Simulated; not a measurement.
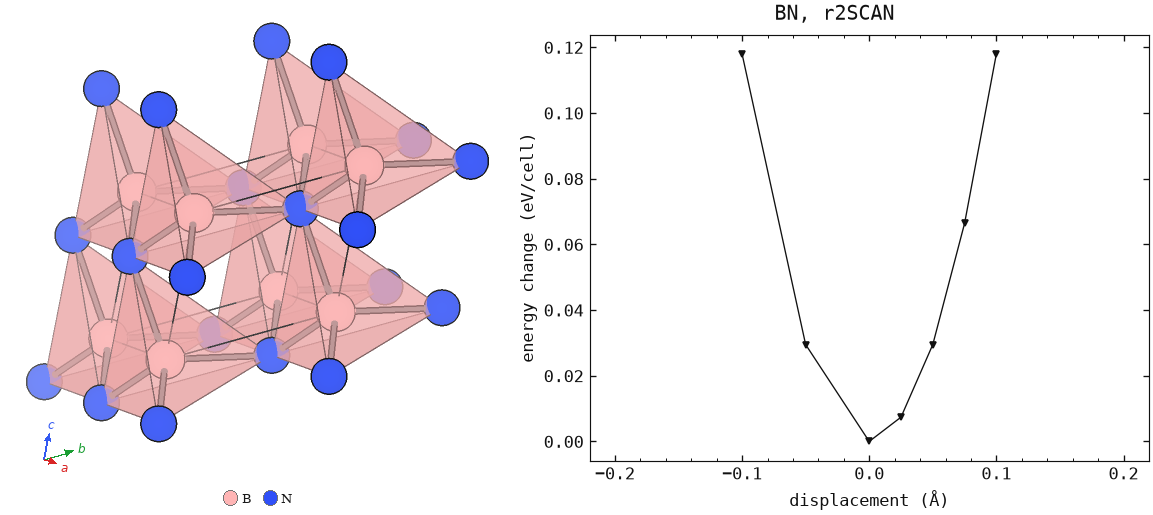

The figure shows the energy change against displacement for BN, space group F-43m (No. 216). The cell is drawn beside the plot.

The given structure:
```xyz
2
Lattice="0.0000 1.8130 1.8130 1.8130 0.0000 1.8130 1.8130 1.8130 0.0000" Properties=species:S:1:pos:R:3 pbc="T T T"
B     0.0000    0.0000    0.0000
N     2.7195    2.7195    2.7195
```

How it was computed, with an electronic-structure code: all atoms of one element of a crystal moved along a line, all else fixed, by plane-wave density functional theory with PAW datasets, free energies less that of the undisturbed cell; scalar-relativistic. Level: r2SCAN, no spin polarisation.

- wave cutoff: 500 eV
- k mesh: 12×12×12
- occupations: Gaussian
- smearing width: 0.05 eV
- k shift: (0, 0, 0) (mesh steps)
- start: as given
- moved element: B
- direction: (0.7071, 0.7071, 0) (Cartesian unit vector)

The points at displacement −0.15, −0.05, 0.1 and 0.2 follow from computed ones by symmetry.

The points at displacement −0.200 Å, −0.150 Å, 0.125 Å, 0.150 Å, 0.175 Å and 0.200 Å are left out of the plot. What values does the calculation give there?

```tsv
displacement (Å)	energy change (eV/cell)
-0.200	0.4708
-0.150	0.2653
0.125	0.1843
0.150	0.2653
0.175	0.3608
0.200	0.4708
```

Caveats: reference crystal is not relaxed.

Cost: 9 of the runs behind this (r2SCAN single point; inputs of 2 atoms) needed 7.2 to 7.9 s of wall time each (median 7.8 s), on one thread of AMD EPYC (Zen 3), where recorded. Some hosts were shared, and the program was a development build.
